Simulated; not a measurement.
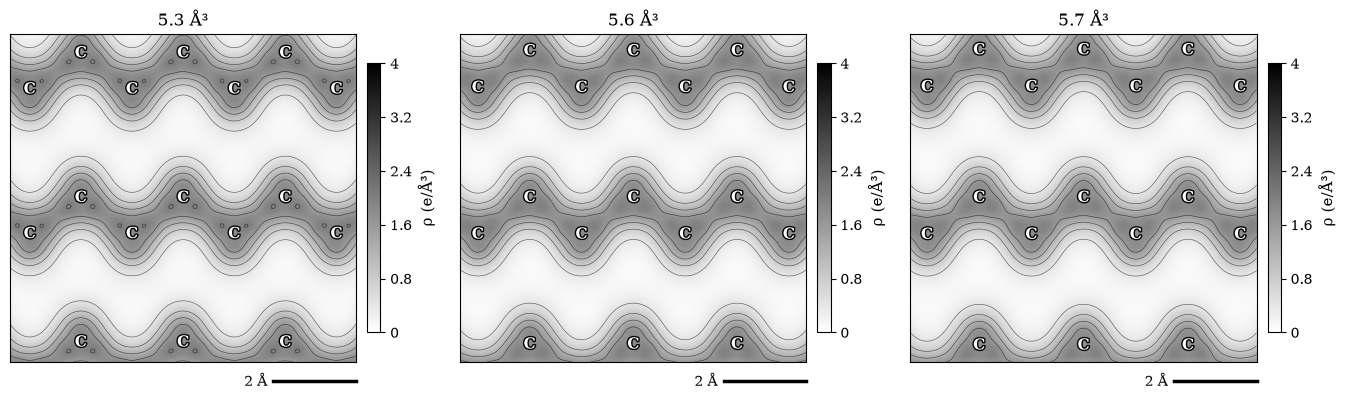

C. The valence electron density of cells scaled evenly to different volumes (given per atom above each panel), on the (11̄0) plane of each (indices in the axes of the cell below), at one length scale and on one colour scale.

All numbers below come from an electronic-structure code, Kohn-Sham DFT of a periodic cell, CAM-B3LYP, built-in PAW.

In a PAW calculation such maps are meaningful between the atoms, not at the nuclei.

The largest cell:

```xyz
2
Lattice="0.0000 1.8068 1.8068 1.8068 0.0000 1.8068 1.8068 1.8068 0.0000" Properties=species:S:1:pos:R:3 pbc="T T T"
C     2.7103    2.7103    2.7103
C     1.8068    1.8068    1.8068
```

| volume (Å³/atom) | C–C contact in the plane (Å) | ρ at its midpoint (e/Å³) | pressure (GPa) | gap on the mesh (eV) | 
| --- | --- | --- | --- | --- |
| 5.33 | 1.513 | 1.778 | 24.5 | 8.98 | 
| 5.44 | 1.524 | ? | ? | ? | 
| 5.56 | 1.534 | 1.706 | 3.1 | 8.85 | 
| 5.67 | 1.544 | 1.672 | −6.3 | 8.78 | 
| 5.90 | 1.565 | 1.608 | −22.5 | 8.67 | 

Question: Estimate the missing row, and compare with the calculation.

Answer: Over the known rows ln ρ falls by 1.94 per Å of C–C distance (a least-squares line), which gives 1.740 e/Å³ at 1.524 Å; the calculation gives 1.742 e/Å³. For the pressure, a straight line in volume between the neighbouring rows gives 14.3 GPa; the calculation gives 13.3. For the gap on the mesh, a straight line in volume between the neighbouring rows gives 8.92 eV; the calculation gives 8.91.

Run times: 5 timed runs behind this (CAM-B3LYP single point; inputs of 2 atoms) took 19 to 25 s of wall time each (median 23 s), on 2 threads of Intel Xeon at 2.5 GHz (Skylake/Cascade Lake). Launch command: `dft run input.yaml --threads 2 --pin off --max-ram 5632MiB --backend cpu --events-out ev --progress --plain --runs-dir out`. The hosts were shared, so the times are rough. The program was a development build.
